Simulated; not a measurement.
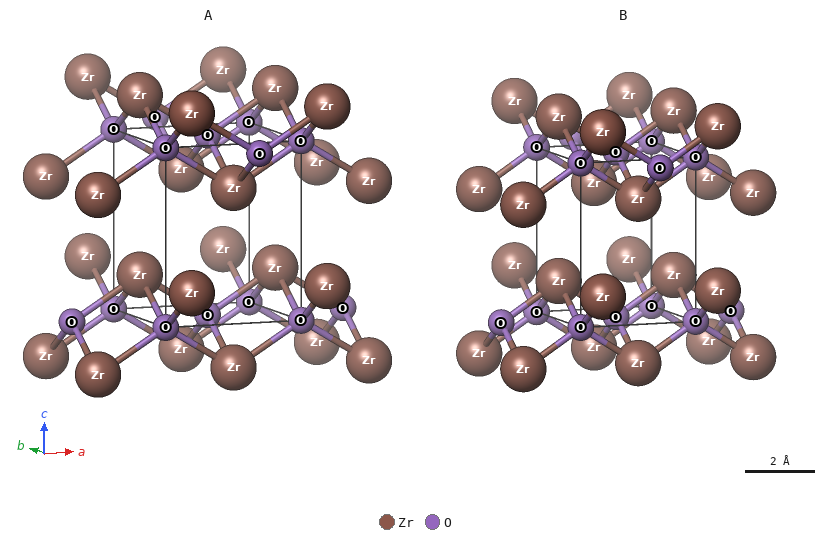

Two geometries of a crystal of ZrO (a generated structure, set up in P4/nmm) (coarse preliminary run), drawn at one scale. One is the start of a relaxation, the other its converged end. A ball-and-stick model of the cell of the calculation, seen slightly off an axis.

The calculation used DFT PBEsol, scalar-relativistic, plane waves, PAW. Set-up: plane-wave cutoff 420 eV; k-point mesh 6 × 6 × 4; occupations gaussian; smearing width 0.1 eV; no spin polarisation; cell and atoms relaxed; force threshold 0.05 eV/Å; at most 60 steps.

### Which of the two is the end point?

Structure B is the relaxed one. Case: Sn → Zr on all its sites, cell and atoms relaxed. The energy falls by 4.805 eV per cell of the calculation in 7 accepted moves (9 points after the start). Largest force component: 3.7 eV/Å at the start, 0.00029 eV/Å at the end. Pressure: −29.96 GPa at the start and −0.02 GPa at the end. At 2 points the geometry stayed and the basis and grid were re-selected for the new cell (energy shift of 12.2 meV per cell of the calculation at most each time). The largest moves relative to the cell, 0.035 Å, are those of Zr atoms. O stays in place. The volume changes by −34.2 %, with a = b 4.229 → 3.587 Å (−15.2 %), c 5.283 → 4.835 Å (−8.5 %). Among the contacts that change: Zr–Zr 3.937 → 3.406 Å, O–Zr 2.472 → 2.123 Å. Bond angles that change, for instance: O–Zr–O 117.6° → 115.3°, Zr–O–Zr 117.6° → 115.3°. The space group stays P4/nmm (No. 129).

Limits of the set-up: without a dispersion correction the spacing of layers or molecules that only dispersion holds together is unreliable.

The PBEsol cell relaxation behind this (4 atoms in its input) took 48 s on one thread of Intel Xeon Platinum 8259CL (Skylake/Cascade Lake), with a peak memory of 0.44 GiB. Command: `dft run input.yaml --threads 1 --pin off --max-ram 2560MiB --backend cpu --events-out ev --progress --plain --runs-dir out`. The host was shared, so the time is rough. The program was a development build.
